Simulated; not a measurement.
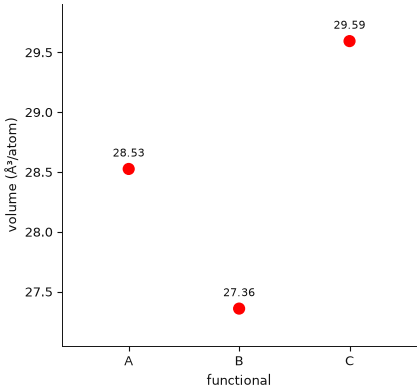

The figure shows the volume by functional for InAs, space group F-43m (No. 216). The labels are replaced by letters. In alphabetical order the cases are: LDA; PBE; PBE+D3(BJ).

Cell as given: a = 4.268 Å, b = 4.268 Å, c = 4.268 Å, α = 60.00°, β = 60.00°, γ = 60.00°; 2 atoms.

Method: volume and cell lengths of one structure relaxed by several density functionals; plane waves with PAW datasets, Γ-centred k mesh. All runs: no spin polarisation.

| setting | value |
| --- | --- |
| occupations | Gaussian |
| smearing width | 0.1 eV |

The space group named is that of the starting cell.

> Which letter stands for which functional?

A: PBE+D3(BJ) (28.5 Å³/atom); B: LDA (27.4 Å³/atom); C: PBE (29.6 Å³/atom).

Keep in mind: the gap is small or closes, and spin-orbit coupling could change it.

Timing: 3 of the runs behind this (inputs of 2 atoms) took 14 to 49 s of wall time each, on 1 to 2 threads of AMD EPYC 7R13 (Zen 3) or Intel Xeon Platinum 8375C (Ice Lake). The hosts were shared, and the program was a development build.
